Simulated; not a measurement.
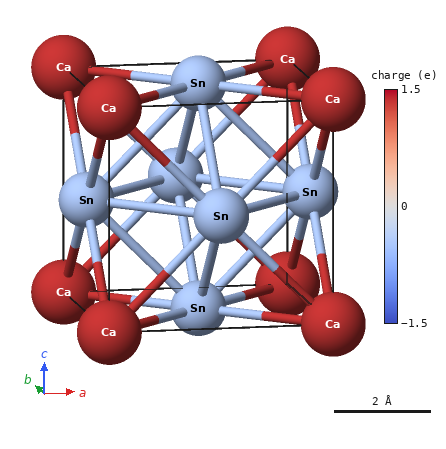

A ball-and-stick rendering, viewed slightly off an axis. The simulation cell is drawn as a box. The atoms of this CaSn$_{3}$ cell are coloured by their Bader charge.

Level of theory and settings: unnamed code, DFT r2SCAN, scalar-relativistic, plane waves, PAW, E_cut = 500 eV, the zone sampled with 10×10×10 points, Gaussian smearing of 0.1 eV, no spin polarisation.

What charges do the elements carry?

Most positive: Ca; most negative: Sn. Charges: about Ca +1.3 e; Sn -0.4 e.

Source of the structure: a structure as deposited in the Crystallography Open Database. Earlier steps of the study may have refined or changed the cell and positions. The program was used for an electronic-structure calculation on it.

The r2SCAN single point behind this (4 atoms in its input) took 74 s (wall time) on one thread (processor not recorded). The program was a development build.
